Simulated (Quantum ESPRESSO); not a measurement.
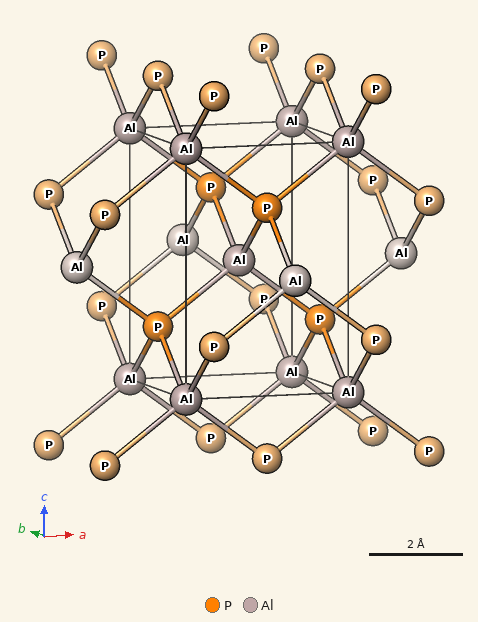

*The structure as given in the input (ball-and-stick view of the cell 2 times as large as that of the calculation, set on its symmetry axes, seen slightly off an axis; neighbours outside the cell are drawn fainter). An atom can appear more than once, as a periodic image.*

Near neighbours in the periodic cell (some may lie outside the picture): P has 4 Al at 2.30 Å; Al has 4 P at 2.30 Å.

AlP: geometry relaxation (part 1 of 2)

System: AlP (I-4m2, 2 atoms in the cell).
Method: Kohn-Sham DFT of a periodic cell, PBE, SSSP 1.3 efficiency PBE, no spin polarisation (Quantum ESPRESSO 7.5).

The structure derives from an entry of the Crystallography Open Database.

## Output
```
This program is part of the open-source Quantum ESPRESSO suite
     for quantum simulation of materials; please cite
         "P. Giannozzi et al., J. Phys.:Condens. Matter 21 395502 (2009);
         "P. Giannozzi et al., J. Phys.:Condens. Matter 29 465901 (2017);
         "P. Giannozzi et al., J. Chem. Phys. 152 154105 (2020);
          URL
     in publications or presentations arising from this work. More details at

     file Al.pbe-n-kjpaw_psl.1.0.0.UPF: wavefunction(s)  3S 3P renormalized
     Message from routine setup:
     using ibrav=0 with symmetry is DISCOURAGED, use correct ibrav instead

     G-vector sticks info
     --------------------
     sticks:   dense  smooth     PW     G-vecs:    dense   smooth      PW
     Sum        1523     757    233                39279    13829    2357

     Using Slab Decomposition

     bravais-lattice index     =            0
     lattice parameter (alat)  =       7.1396  a.u.
     unit-cell volume          =     251.8301 (a.u.)^3
     number of atoms/cell      =            2
     number of atomic types    =            2
     number of electrons       =         8.00
     number of Kohn-Sham states=            9
     kinetic-energy cutoff     =      55.0000  Ry
     charge density cutoff     =     440.0000  Ry
     scf convergence threshold =      4.0E-10
     mixing beta               =       0.5000
     number of iterations used =            8  plain     mixing
     energy convergence thresh.=      1.0E-05
     force convergence thresh. =      4.0E-04
     Exchange-correlation= SLA  PW   PBX  PBC
                           (   1   4   3   4   0   0   0)
     nstep                     =           40

     celldm(1)=   7.139644  celldm(2)=   0.000000  celldm(3)=   0.000000
     celldm(4)=   0.000000  celldm(5)=   0.000000  celldm(6)=   0.000000

     crystal axes: (cart. coord. in units of alat)
               a(1) = (   0.000000   0.692532   0.721387 )
               a(2) = (   0.692532   0.000000   0.721387 )
               a(3) = (   0.692532   0.692532   0.000000 )

     reciprocal axes: (cart. coord. in units 2 pi/alat)
               b(1) = ( -0.721988  0.721988  0.693109 )
               b(2) = (  0.721988 -0.721988  0.693109 )
               b(3) = (  0.721988  0.721988 -0.693109 )

     PseudoPot. # 1 for P  read from file:
     P.pbe-n-rrkjus_psl.1.0.0.UPF
     Pseudo is Ultrasoft + core correction, Zval =  5.0
     Generated using "atomic" code by A. Dal Corso  v.5.1
     Using radial grid of 1147 points,  6 beta functions with:
                l(1) =   0
                l(2) =   0
                l(3) =   1
                l(4) =   1
                l(5) =   2
                l(6) =   2
     Q(r) pseudized with 0 coefficients

     PseudoPot. # 2 for Al read from file:
     Al.pbe-n-kjpaw_psl.1.0.0.UPF
     Pseudo is Projector augmented-wave + core cor, Zval =  3.0
     Generated using "atomic" code by A. Dal Corso  v.5.1
     Shape of augmentation charge: PSQ
     Using radial grid of 1135 points,  6 beta functions with:
                l(1) =   0
                l(2) =   0
                l(3) =   1
                l(4) =   1
                l(5) =   2
                l(6) =   2
     Q(r) pseudized with 0 coefficients

     atomic species   valence    mass     pseudopotential
     P                 5.00    30.97380     P ( 1.00)
     Al                3.00    26.98150     Al( 1.00)

      8 Sym. Ops. (no inversion) found

   Cartesian axes

     site n.     atom                  positions (alat units)
         1        P      tau(   1) = (   1.0387977   1.0387977   1.0820810  )
         2        Al     tau(   2) = (   0.0000000   0.0000000   0.0000000  )

     number of k points=    59  Fermi-Dirac smearing, width (Ry)=  0.0037
                       cart. coord. in units 2pi/alat
        k(    1) = (   0.0000000   0.0000000   0.0000000), wk =   0.0039062
        k(    2) = (   0.0902486   0.0902486  -0.0866386), wk =   0.0312500
        k(    3) = (   0.1804971   0.1804971  -0.1732772), wk =   0.0312500
        k(    4) = (   0.2707457   0.2707457  -0.2599159), wk =   0.0312500
        k(    5) = (  -0.3609942  -0.3609942   0.3465545), wk =   0.0156250
        k(    6) = (   0.1804971   0.0000000   0.0000000), wk =   0.0156250
        k(    7) = (   0.2707457   0.0902486  -0.0866386), wk =   0.0625000
        k(    8) = (   0.3609942   0.1804971  -0.1732772), wk =   0.0625000
        k(    9) = (  -0.2707457  -0.4512428   0.4331931), wk =   0.0625000
        k(   10) = (  -0.1804971  -0.3609942   0.3465545), wk =   0.0625000
        k(   11) = (  -0.0902486  -0.2707457   0.2599159), wk =   0.0625000
        k(   12) = (   0.0000000  -0.1804971   0.1732772), wk =   0.0312500
        k(   13) = (   0.3609942   0.0000000   0.0000000), wk =   0.0156250
        k(   14) = (   0.4512428   0.0902486  -0.0866386), wk =   0.0625000
        k(   15) = (  -0.1804971  -0.5414914   0.5198317), wk =   0.0625000
        k(   16) = (  -0.0902486  -0.4512428   0.4331931), wk =   0.0625000
        k(   17) = (   0.0000000  -0.3609942   0.3465545), wk =   0.0312500
        k(   18) = (   0.5414914  -0.0000000   0.0000000), wk =   0.0156250
        k(   19) = (  -0.0902486  -0.6317399   0.6064703), wk =   0.0625000
        k(   20) = (   0.0000000  -0.5414914   0.5198317), wk =   0.0312500
        k(   21) = (  -0.7219885   0.0000000   0.0000000), wk =   0.0078125
        k(   22) = (   0.0000000   0.0000000   0.1732772), wk =   0.0078125
        k(   23) = (   0.1804971   0.1804971   0.0000000), wk =   0.0156250
        k(   24) = (   0.2707457   0.2707457  -0.0866386), wk =   0.0312500
        k(   25) = (  -0.3609942  -0.3609942   0.5198317), wk =   0.0312500
        k(   26) = (  -0.2707457  -0.2707457   0.4331931), wk =   0.0312500
        k(   27) = (  -0.1804971  -0.1804971   0.3465545), wk =   0.0312500
        k(   28) = (  -0.0902486  -0.0902486   0.2599159), wk =   0.0312500
        k(   29) = (   0.3609942   0.1804971   0.0000000), wk =   0.0312500
        k(   30) = (  -0.2707457  -0.4512428   0.6064703), wk =   0.0625000
        k(   31) = (  -0.1804971  -0.3609942   0.5198317), wk =   0.0625000
        k(   32) = (  -0.0902486  -0.2707457   0.4331931), wk =   0.0625000
        k(   33) = (   0.0000000  -0.1804971   0.3465545), wk =   0.0312500
        k(   34) = (   0.3609942  -0.0000000   0.1732772), wk =   0.0312500
        k(   35) = (  -0.1804971  -0.5414914   0.6931089), wk =   0.0312500
        k(   36) = (  -0.0902486  -0.4512428   0.6064703), wk =   0.0625000
        k(   37) = (   0.0000000  -0.3609942   0.5198317), wk =   0.0312500
        k(   38) = (  -0.2707457   0.6317399  -0.4331931), wk =   0.0625000
        k(   39) = (  -0.1804971   0.7219885  -0.5198317), wk =   0.0312500
        k(   40) = (  -0.7219885   0.1804971   0.0000000), wk =   0.0156250
        k(   41) = (  -0.1804971   0.5414914  -0.3465545), wk =   0.0312500
        k(   42) = (  -0.0902486   0.6317399  -0.4331931), wk =   0.0625000
        k(   43) = (  -0.7219885   0.0000000   0.1732772), wk =   0.0156250
        k(   44) = (  -0.0000000   0.5414914  -0.3465545), wk =   0.0312500
        k(   45) = (   0.0000000   0.0000000   0.3465545), wk =   0.0078125
        k(   46) = (  -0.3609942  -0.3609942   0.6931089), wk =   0.0156250
        k(   47) = (  -0.2707457  -0.2707457   0.6064703), wk =   0.0312500
        k(   48) = (  -0.1804971  -0.1804971   0.5198317), wk =   0.0312500
        k(   49) = (  -0.0902486  -0.0902486   0.4331931), wk =   0.0312500
        k(   50) = (  -0.1804971  -0.3609942   0.6931089), wk =   0.0312500
        k(   51) = (  -0.0902486  -0.2707457   0.6064703), wk =   0.0625000
        k(   52) = (   0.0000000  -0.1804971   0.5198317), wk =   0.0312500
        k(   53) = (  -0.7219885   0.3609942   0.0000000), wk =   0.0156250
        k(   54) = (  -0.7219885   0.0000000   0.3465545), wk =   0.0078125
        k(   55) = (   0.0000000  -0.0000000   0.5198317), wk =   0.0078125
        k(   56) = (  -0.1804971  -0.1804971   0.6931089), wk =   0.0156250
        k(   57) = (  -0.0902486  -0.0902486   0.6064703), wk =   0.0312500
        k(   58) = (  -0.7219885   0.5414914   0.0000000), wk =   0.0156250
        k(   59) = (   0.0000000   0.0000000  -0.6931089), wk =   0.0039062

     Dense  grid:    39279 G-vectors     FFT dimensions: (  48,  48,  48)

     Smooth grid:    13829 G-vectors     FFT dimensions: (  36,  36,  36)

     Initial potential from superposition of free atoms

     starting charge       7.9975, renormalised to       8.0000
     Starting wfcs are    8 randomized atomic wfcs +    1 random wfcs

     Self-consistent Calculation

     iteration #  1     ecut=    55.00 Ry     beta= 0.50
     Davidson diagonalization with overlap
     ethr =  1.00E-02,  avg # of iterations =  6.6

     total energy              =     -53.61645567 Ry
     estimated scf accuracy    <       0.09563146 Ry

     iteration #  2     ecut=    55.00 Ry     beta= 0.50
     Davidson diagonalization with overlap
     ethr =  1.20E-03,  avg # of iterations =  1.4

     total energy              =     -53.62811468 Ry
     estimated scf accuracy    <       0.00736410 Ry

     iteration #  3     ecut=    55.00 Ry     beta= 0.50
     Davidson diagonalization with overlap
     ethr =  9.21E-05,  avg # of iterations =  4.1

     total energy              =     -53.62850160 Ry
     estimated scf accuracy    <       0.00118325 Ry

     iteration #  4     ecut=    55.00 Ry     beta= 0.50
     Davidson diagonalization with overlap
     c_bands:  1 eigenvalues not converged
     ethr =  1.48E-05,  avg # of iterations =  3.8

     total energy              =     -53.62857607 Ry
     estimated scf accuracy    <       0.00001677 Ry

     iteration #  5     ecut=    55.00 Ry     beta= 0.50
     Davidson diagonalization with overlap
     c_bands:  1 eigenvalues not converged
     ethr =  2.10E-07,  avg # of iterations =  4.2

     total energy              =     -53.62858036 Ry
     estimated scf accuracy    <       0.00000294 Ry

     iteration #  6     ecut=    55.00 Ry     beta= 0.50
     Davidson diagonalization with overlap
     ethr =  3.67E-08,  avg # of iterations =  1.6

     total energy              =     -53.62858072 Ry
     estimated scf accuracy    <       0.00000005 Ry

     iteration #  7     ecut=    55.00 Ry     beta= 0.50
     Davidson diagonalization with overlap
     ethr =  6.01E-10,  avg # of iterations =  2.7

     total energy              =     -53.62858074 Ry
     estimated scf accuracy    <       0.00000002 Ry

     iteration #  8     ecut=    55.00 Ry     beta= 0.50
     Davidson diagonalization with overlap
     ethr =  2.86E-10,  avg # of iterations =  1.7

     End of self-consistent calculation

          k = 0.0000 0.0000 0.0000 (  1745 PWs)   bands (ev):

    -6.1479   5.7358   5.9522   5.9522   9.9184  10.5545  10.5545  10.5896
    14.3704

          k = 0.0902 0.0902-0.0866 (  1761 PWs)   bands (ev):

    -5.9577   4.6166   5.6305   5.8134  10.0340  10.8653  10.8706  11.4092
    13.9475

          k = 0.1805 0.1805-0.1733 (  1747 PWs)   bands (ev):

    -5.4184   2.5393   5.2669   5.5414   9.5115  11.0571  11.2618  13.3805
    14.2235

          k = 0.2707 0.2707-0.2599 (  1736 PWs)   bands (ev):

    -4.6780   0.7462   4.9813   5.3285   9.0964  10.7532  11.0740  14.4079
    15.7128

          k =-0.3610-0.3610 0.3466 (  1728 PWs)   bands (ev):

    -4.2428  -0.0539   4.8778   5.2526   8.9480  10.5905  10.9126  14.4041
    17.4294

          k = 0.1805 0.0000 0.0000 (  1749 PWs)   bands (ev):

    -5.8877   4.8530   5.2317   5.3842   9.8865  10.9420  11.2954  11.5645
    13.6021

          k = 0.2707 0.0902-0.0866 (  1741 PWs)   bands (ev):

    -5.4566   3.1742   4.8657   5.1120   9.6725  11.0624  11.7826  12.0632
    14.2836

          k = 0.3610 0.1805-0.1733 (  1729 PWs)   bands (ev):

    -4.7629   1.3425   4.5535   4.7671   9.4592  11.0594  11.8189  12.4626
    15.9243

          k =-0.2707-0.4512 0.4332 (  1735 PWs)   bands (ev):

    -4.1619   0.1846   4.2474   4.7045   9.3515  10.7934  11.4183  14.2389
    16.1811

          k =-0.1805-0.3610 0.3466 (  1738 PWs)   bands (ev):

    -4.3305   0.4773   4.0915   4.9340   9.5650  10.8472  11.2658  14.5390
    15.4228

          k =-0.0902-0.2707 0.2599 (  1739 PWs)   bands (ev):

    -5.0381   1.9481   4.2277   5.3239  10.0372  11.1240  11.3616  13.0971
    13.5826

          k = 0.0000-0.1805 0.1733 (  1753 PWs)   bands (ev):

    -5.6555   3.6341   4.8320   5.6719  10.5082  10.7942  11.0806  12.2957
    13.2010

          k = 0.3610 0.0000 0.0000 (  1738 PWs)   bands (ev):

    -5.1443   3.0124   4.3571   4.4342   8.6951  10.0321  12.9909  13.5731
    14.6571
```

Timing: the PBE relaxation behind this (2 atoms in its input) needed 25 s of wall time on one thread of Arm Neoverse V1. Launch command: `OMP_NUM_THREADS=1 pw.x -in pw.in > pw.out`. The host was shared with other jobs, which can slow a run.
